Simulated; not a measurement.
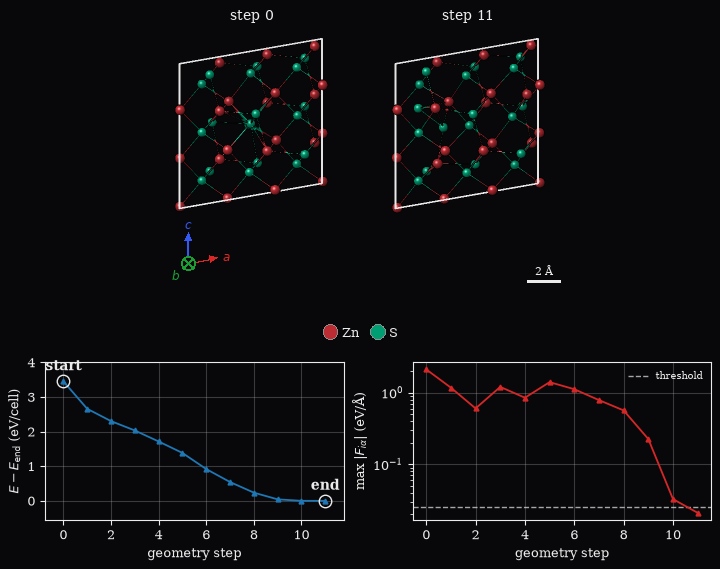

First and last geometry of a relaxation of a defect cell of composition Zn$_{18}$S$_{19}$, with the history of the run. Style: ball-and-stick. Shown: the cell of the calculation (origin shifted), along the b axis.

Case: S interstitial, charge +0, atoms relaxed at the host's cell.

Level of theory: DFT PBE, scalar-relativistic, plane waves, PAW. (plane-wave cutoff 420 eV; k-point mesh 2 × 2 × 2; occupations gaussian; smearing width 0.01 eV; mesh shifted by (0.5, 0.5, 0.5); no spin polarisation; atoms relaxed in a fixed cell; force threshold 0.025 eV/Å; at most 45 steps)

Did the run converge, and what did it change?

Answer. It converged. An S atom moves most: 1.48 Å along [−3 1 0]. Largest moves by element: S 1.48 Å, Zn 0.36 Å. The cell stays as it was. Among the contacts that change: S–Zn 2.364 → 3.696 Å, S–Zn 2.596 → 3.777 Å, S–Zn 2.454 → 3.485 Å, S–S 2.540 → 3.339 Å. Near contacts open: S–Zn (2.45 → 3.48 Å), S–Zn (2.60 → 3.78 Å). Among the angles between lasting bonds that change: Zn–S–S 172.0° → 115.6°, S–Zn–S 168.1° → 121.1°, Zn–S–S 57.1° → 86.3°. The energy falls by 3.455 eV per cell of the calculation in 11 geometry steps. Largest force component: 2.1 eV/Å at the start, 0.021 eV/Å at the end. Cost: 2.8 min on 4 threads of Intel(R) Xeon(R) Platinum 8488C (Sapphire Rapids), with other jobs on the host, peak memory 2.9 GiB.
